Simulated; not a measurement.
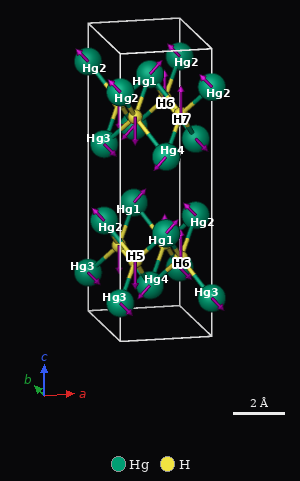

This is a relaxation of solid HgH (set up in Cmce) (coarse preliminary run). The starting structure is drawn; purple arrows show the displacements (the part carried along by the change of the cell is left out), at their true length.

Style: ball-and-stick. Shown: the conventional cell (2 times the calculation's cell), slightly off an axis. Lengths and directions refer to the drawn axes.

Case: 4 H put on empty site 2 of 1 host cells, relaxed.

The calculation used an electronic-structure code, DFT PBE, scalar-relativistic, plane waves, PAW.

The input:
```yaml
crystal:
  lattice:
    - [2.7017118399, -5.8535241288, 0.0]
    - [2.7017118399, 5.8535241288, 0.0]
    - [0.0, 0.0, 3.7295818694]
  atoms:
    - { symbol: Hg, position: [0.3669814795, 0.6330185205, 0.5000677459] }
    - { symbol: Hg, position: [0.8669814795, 0.1330185205, 0.9999322541] }
    - { symbol: Hg, position: [0.1330185205, 0.8669814795, 6.77459e-05] }
    - { symbol: Hg, position: [0.6330185205, 0.3669814795, 0.4999322541] }
    - { symbol: H, position: [0.0, 0.5, 0.25] }
    - { symbol: H, position: [0.0, 0.5, 0.75] }
    - { symbol: H, position: [0.5, 0.0, 0.75] }
    - { symbol: H, position: [0.5, 0.0, 0.25] }
basis:
  ecutwfc: 420
kpoints:
  mp_grid: { grid: [4, 4, 6] }
hamiltonian:
  xc: pbe
scf:
  occupations: { method: gaussian, width: 0.1 }
output:
  forces: true
  stress: true
  eigenvalues: true
relax:
  adjacent_minimum: "off"
  f_tol: 0.0325
  max_steps: 70
  cell: { stress_tol: 0.24 }
```

Command:
```bash
dft run input.yaml --threads 2 --pin off --max-ram 5120MiB --backend cpu --events-out ev --progress --plain --runs-dir out
```

Q: Atoms of which element are displaced furthest, and by how much?

A: Hydrogen: up to 1.20 Å, against 0.76 Å for mercury.

Q: What did the optimiser do to the structure, and how much energy did it gain?

A: After 27 accepted moves (31 points after the start) the energy has fallen by 280 meV per atom. Largest force component: 1.2 eV/Å at the start, 0.021 eV/Å at the end. The pressure goes from 4.77 to −0.12 GPa. The line search rejected the trial steps at points 7, 29 of the run, counted from 0. The SCF was repeated twice at an unchanged geometry on a basis and grid sized afresh for the cell, which shifted the energy by 7.3 meV per atom at most. The largest moves relative to the cell, 1.20 Å, are those of H5, H6, H7 and H8. H8 goes along −c. By element the largest moves are H 1.20 Å, Hg 0.76 Å. The volume changes by +25.1 %, with a 3.730 → 3.333 Å (−10.6 %), b 5.403 → 6.322 Å (+17.0 %), c 11.707 → 14.001 Å (+19.6 %). Near-neighbour distances that change, for instance: Hg1–H5 2.138 → 3.976 Å, Hg1–Hg4 3.115 → 2.809 Å, Hg1–H6 2.138 → 1.896 Å. The space group (tolerance 0.01 Å) goes from Fmmm (No. 69) to Cmce (No. 64). The run took 2.7 min on 2 threads of Intel(R) Xeon(R) Platinum 8375C CPU @ 2.90GHz (Ice Lake), with other jobs on the host, peak memory 0.57 GiB.

Limits of the set-up: without a dispersion correction the spacing of layers or molecules that only dispersion holds together is unreliable.
